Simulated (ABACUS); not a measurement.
## Geometry relaxation, with input and output: W (part 1 of 3)

The run: geometry relaxation of W (Im-3m, 1 atom in the cell). Method and program: Kohn-Sham DFT of a periodic cell, PBE, PseudoDojo NC SR 0.4.1 PBE standard, no spin polarisation (ABACUS 3.10.1).

The structure derives from an entry of the Crystallography Open Database.

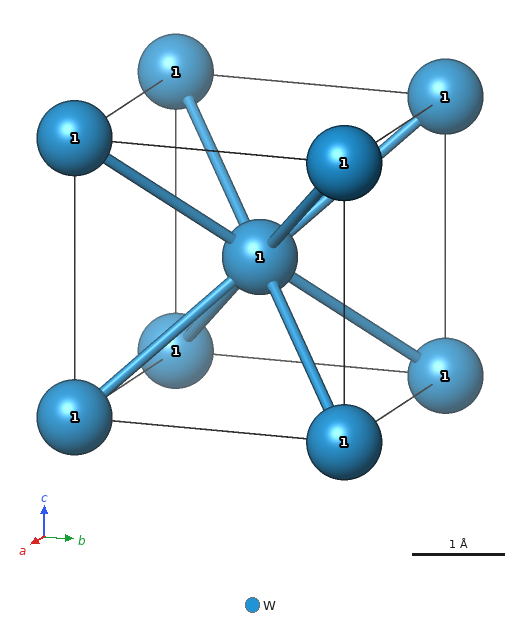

Fig. 1: The input geometry (ball-and-stick view of the cell 2 times as large as that of the calculation, set on its symmetry axes, seen slightly off an axis; atoms are numbered from 1 in the order of the input).

Summary:

- outcome: converged
- space group (tolerance 0.01 Å): Im-3m (229)
- electrons treated: 14
- free energy: −2063.9965 eV
- Fermi energy: 21.988 eV
- pressure: 0.00 GPa
- final volume: 16.21 Å³
- largest force (length of the vector) at the end: under 0.001 eV/Å
- final cell: a = 2.761 Å, b = 2.761 Å, c = 2.761 Å, α = 109.47°, β = 109.47°, γ = 109.47°
- hardware: 4 threads of Intel Xeon (Sapphire Rapids), 16 GiB of memory available, shared host

Points of doubt noted for this run: home made orbitals. Spin–orbit coupling is left out, which matters for W.

Input file:
```
INPUT_PARAMETERS
suffix              W
calculation         cell-relax
basis_type          lcao
pseudo_dir          ./
orbital_dir         ./
symmetry            1
dft_functional      pbe
ecutwfc             100
pseudo_rcut         10
nspin               1
nbands              11
ks_solver           scalapack_gvx
smearing_method     fd
smearing_sigma      0.00367493
scf_thr             1e-07
scf_nmax            100
mixing_type         broyden
mixing_beta         0.7
cal_force           1
cal_stress          1
out_mul             1
relax_nmax          60
force_thr_ev        0.02
relax_method        cg
out_stru            1
stress_thr          0.2
```

File STRU:
```
ATOMIC_SPECIES
W 183.8400 W.upf

NUMERICAL_ORBITAL
W_confined-atom_7au_4s3p3d1f.orb

LATTICE_CONSTANT
1.8897261246

LATTICE_VECTORS
-1.5823450000 1.5823450000 1.5823450000
1.5823450000 -1.5823450000 1.5823450000
1.5823450000 1.5823450000 -1.5823450000

ATOMIC_POSITIONS
Direct

W
0.0
1
0.0000000000 0.0000000000 0.0000000000 1 1 1
```

File KPT:
```
K_POINTS
0
Gamma
11 11 11 0 0 0
```

Launched with:
```bash
OMP_NUM_THREADS=1 mpirun -np 4 abacus > log
```

Output:
```
ABACUS v3.10.1

               Atomic-orbital Based Ab-initio Computation at UStc

 ------------------------------------------------------------------------------------

 READING GENERAL INFORMATION
                           global_out_dir = OUT.W/
                           global_in_card = INPUT
                               pseudo_dir = ./
                              orbital_dir = ./
                                    DSIZE = 4
                                    GSIZE = 1

 READING UNITCELL INFORMATION
                                    ntype = 1
                  lattice constant (Bohr) = 1.88973
              lattice constant (Angstrom) = 1

 READING ATOM TYPE 1
                               atom label = W
                      L=0, number of zeta = 4
                      L=1, number of zeta = 3
                      L=2, number of zeta = 3
                      L=3, number of zeta = 1
             number of atom for this type = 1

                        TOTAL ATOM NUMBER = 1
DIRECT COORDINATES
    atom                   x                   y                   z     mag                  vx                  vy                  vz
taud_W1            0.0000000000        0.0000000000        0.0000000000  0.0000        0.0000000000        0.0000000000        0.0000000000

                          Volume (Bohr^3) = 106.945
                             Volume (A^3) = 15.8476

 Lattice vectors: (Cartesian coordinate: in unit of a_0)
             -1.58234            +1.58234            +1.58234
             +1.58234            -1.58234            +1.58234
             +1.58234            +1.58234            -1.58234
 Reciprocal vectors: (Cartesian coordinate: in unit of 2 pi/a_0)
                   +0           +0.315987           +0.315987
            +0.315987                  +0           +0.315987
            +0.315987           +0.315987                  +0
 The esolver type has been set to : ksdft_lcao

                PAO radial cut off (Bohr) = 10

 Read in pseudopotential file is W.upf
                     pseudopotential type = NC
          exchange-correlation functional = PBE
                 nonlocal core correction = 1
                        valence electrons = 14
                                     lmax = 3
                           number of zeta = 4
                     number of projectors = 8
                           L of projector = 0
                           L of projector = 0
                           L of projector = 1
                           L of projector = 1
                           L of projector = 2
                           L of projector = 2
                           L of projector = 3
                           L of projector = 3
     initial pseudo atomic orbital number = 10

 SETUP THE ELECTRONS NUMBER
             electron number of element W = 14
       total electron number of element W = 14
            AUTOSET number of electrons:  = 14
                           occupied bands = 7
                                   NLOCAL = 35
                                   NBANDS = 11
                                   NBANDS = 11
                                   NLOCAL = 35

%%%%%%%%%%%%%%%%%%%%%%%%%%%%%%%%%%%%%%%%%%%%%%%%%%%%%%%%%%%%%%%%%%%%%%%%%%%%%%%%%%%%%%%%%%%%%%%%%%%%%%%%%%
 Warning: the number of valence electrons in pseudopotential > 6 for W: [Xe] 4f14 5d4 6s2
 Pseudopotentials with additional electrons can yield (more) accurate outcomes, but may be less efficient.
 If you're confident that your chosen pseudopotential is appropriate, you can safely ignore this warning.
%%%%%%%%%%%%%%%%%%%%%%%%%%%%%%%%%%%%%%%%%%%%%%%%%%%%%%%%%%%%%%%%%%%%%%%%%%%%%%%%%%%%%%%%%%%%%%%%%%%%%%%%%%

 SETUP THE PLANE WAVE BASIS
 energy cutoff for charge/potential (unit:Ry) = 400
            fft grid for charge/potential = [ 36, 36, 36 ]
                        fft grid division = [ 3, 3, 3 ]
        big fft grid for charge/potential = [ 12, 12, 12 ]
                                     nbxx = 432
                                     nrxx = 11664

 SETUP PLANE WAVES FOR CHARGE/POTENTIAL
                    number of plane waves = 14579
                         number of sticks = 809

 PARALLEL PW FOR CHARGE/POTENTIAL
     PROC   COLUMNS(POT)             PW
        1            203           3646
        2            202           3645
        3            202           3644
        4            202           3644
 --------------- sum -------------------
        4            809          14579
                            number of |g| = 168
                                  max |g| = 36.1448
                                  min |g| = 0

----------- Double Check Mixing Parameters Begin ------------
mixing_type: broyden
mixing_beta: 0.7
mixing_gg0: 1
mixing_gg0_min: 0.1
mixing_ndim: 8
----------- Double Check Mixing Parameters End ------------

 LATTICE VECTORS: (CARTESIAN COORDINATE: IN UNIT OF A0)
             -1.58234            +1.58234            +1.58234
             +1.58234            -1.58234            +1.58234
             +1.58234            +1.58234            -1.58234
                       right hand lattice = 1
                                   NORM_A = 2.7407
                                   NORM_B = 2.7407
                                   NORM_C = 2.7407
                           ALPHA (DEGREE) = 109.471
                           BETA  (DEGREE) = 109.471
                           GAMMA (DEGREE) = 109.471

 The lattice vectors have been changed (STRU_SIMPLE.cif)

(for optimal symmetric configuration:)
                             BRAVAIS TYPE = 2
                     BRAVAIS LATTICE NAME = 02. Cubic I (body-centered)
                                    ibrav = 2
                                    IBRAV = 2
                                  BRAVAIS = BODY CENTERED CUBIC
                       LATTICE CONSTANT A = 3.16469
Original cell was already a primitive cell.
                        ROTATION MATRICES = 48
              PURE POINT GROUP OPERATIONS = 48
                   SPACE GROUP OPERATIONS = 48
                              POINT GROUP = O_h
               POINT GROUP IN SPACE GROUP = O_h

 SETUP K-POINTS
                                    nspin = 1
                   Input type of k points = Monkhorst-Pack(Gamma)
                                   nkstot = 1331
                       right hand lattice = 1
(for reciprocal lattice: )
                             BRAVAIS TYPE = 3
                     BRAVAIS LATTICE NAME = 03. Cubic F (face-centered)
                                    ibrav = 3
                       right hand lattice = 1
(for k-lattice: )
                             BRAVAIS TYPE = 3
                     BRAVAIS LATTICE NAME = 03. Cubic F (face-centered)
                                    ibrav = 3
                       right hand lattice = 1
                        ROTATION MATRICES = 48
                               nkstot_ibz = 56
K-POINTS REDUCTION ACCORDING TO SYMMETRY
     IBZ    DIRECT_X    DIRECT_Y    DIRECT_Z  WEIGHT  ibz2bz
       1  0.00000000  0.00000000  0.00000000  0.0008       0
       2 -0.09090909  0.09090909  0.00000000  0.0090       1
       3 -0.18181818  0.18181818  0.00000000  0.0090       2
       4 -0.27272727  0.27272727  0.00000000  0.0090       3
       5 -0.36363636  0.36363636  0.00000000  0.0090       4
       6 -0.45454545  0.45454545  0.00000000  0.0090       5
       7 -0.18181818  0.09090909  0.09090909  0.0180      12
       8 -0.09090909 -0.18181818  0.27272727  0.0361      13
       9 -0.09090909  0.36363636 -0.27272727  0.0361      14
      10 -0.45454545  0.09090909  0.36363636  0.0361      15
      11  0.45454545  0.45454545  0.09090909  0.0180      16
      12 -0.18181818 -0.18181818  0.36363636  0.0180      24
      13 -0.45454545  0.27272727  0.18181818  0.0361      25
      14  0.45454545  0.36363636  0.18181818  0.0361      26
      15  0.45454545  0.27272727  0.27272727  0.0180      36
      16  0.36363636  0.36363636  0.27272727  0.0180      37
      17 -0.09090909 -0.09090909  0.27272727  0.0060     133
      18 -0.09090909 -0.18181818  0.36363636  0.0180     134
      19 -0.09090909  0.45454545 -0.27272727  0.0180     135
      20  0.45454545  0.36363636  0.09090909  0.0180     136
      21 -0.09090909  0.09090909  0.09090909  0.0045     142
      22 -0.18181818 -0.18181818  0.45454545  0.0180     145
      23  0.45454545  0.27272727  0.18181818  0.0361     146
      24  0.36363636  0.36363636  0.18181818  0.0180     147
      25 -0.18181818  0.09090909  0.18181818  0.0180     152
      26  0.36363636  0.27272727  0.27272727  0.0180     157
      27 -0.27272727  0.27272727  0.09090909  0.0180     162
      28 -0.27272727  0.18181818  0.18181818  0.0180     163
      29 -0.36363636  0.09090909  0.36363636  0.0180     172
      30 -0.36363636  0.27272727  0.18181818  0.0361     173
[... 26 further k points ...]

                               nkstot now = 56
[... K-POINTS DIRECT COORDINATES: 56 rows ...]

           k-point number in this process = 56
       minimum distributed K point number = 56
[... stars of the k points ...]

[... K-POINTS CARTESIAN COORDINATES: 56 rows ...]

[... K-POINTS DIRECT COORDINATES: 56 rows ...]

 SETUP PLANE WAVES FOR WAVE FUNCTIONS
     energy cutoff for wavefunc (unit:Ry) = 100
              fft grid for wave functions = [ 36, 36, 36 ]
                    number of plane waves = 2899
                         number of sticks = 277

 PARALLEL PW FOR WAVE FUNCTIONS
     PROC   COLUMNS(POT)             PW
        1             70            726
        2             69            724
        3             69            724
        4             69            725
 --------------- sum -------------------
        4            277           2899

 SET NONLOCAL PSEUDOPOTENTIAL PROJECTORS
 max number of nonlocal projetors among all species is 8

 -------------------------------------------
 STEP OF RELAXATION : 1
 -------------------------------------------

 SETUP SEARCHING RADIUS FOR PROGRAM TO SEARCH ADJACENT ATOMS
                  longest orb rcut (Bohr) = 7
   longest nonlocal projector rcut (Bohr) = 2.06
                     search radius (Bohr) = 18.1
              searching radius is (Bohr)) = 18.1
         searching radius unit is (Bohr)) = 1.89
                         PeriodicBoundary = 1
                        Radius(unit:lat0) = 9.59
                                   glayer = [ 6, 6, 6 ]
                             glayer_minus = [ 5, 5, 5 ]

Find the coordinate range of the input atom(unit:lat0).
                                  min_tau = [ -23.7, -23.7, -23.7 ]
                                  max_tau = [ 23.7, 23.7, 23.7 ]
                                BoxNumber = [ 11, 11, 11 ]

 SETUP EXTENDED REAL SPACE GRID FOR GRID INTEGRATION
                          real space grid = [ 36, 36, 36 ]
                 big cell numbers in grid = [ 12, 12, 12 ]
             meshcell numbers in big cell = [ 3, 3, 3 ]
                        extended fft grid = [ 20, 20, 20 ]
                dimension of extened grid = [ 53, 53, 53 ]
                            UnitCellTotal = 125
              Atom number in sub-FFT-grid = 1
    Local orbitals number in sub-FFT-grid = 35
                                ParaV.nnr = 48276
                                 init_chg = atomic

 LCAO ALGORITHM --------------- ION=   1  ELEC=   1--------------------------------

 Density error is 0.0563665114029
----------------------------------------------------------
     Energy           Rydberg                 eV
----------------------------------------------------------
 E_KohnSham     -151.6943480792      -2063.9074882718
 E_Harris       -152.8026495732      -2078.9867036923
 E_Fermi        1.6895269910         22.9871940029
----------------------------------------------------------

 LCAO ALGORITHM --------------- ION=   1  ELEC=   2--------------------------------

 Density error is 0.0118565699688
----------------------------------------------------------
     Energy           Rydberg                 eV
----------------------------------------------------------
 E_KohnSham     -151.7002918479      -2063.9883573944
 E_Harris       -151.6784052254      -2063.6905746191
 E_Fermi        1.6580398092         22.5587889165
----------------------------------------------------------

 LCAO ALGORITHM --------------- ION=   1  ELEC=   3--------------------------------

 Density error is 0.00313750153005
----------------------------------------------------------
     Energy           Rydberg                 eV
```
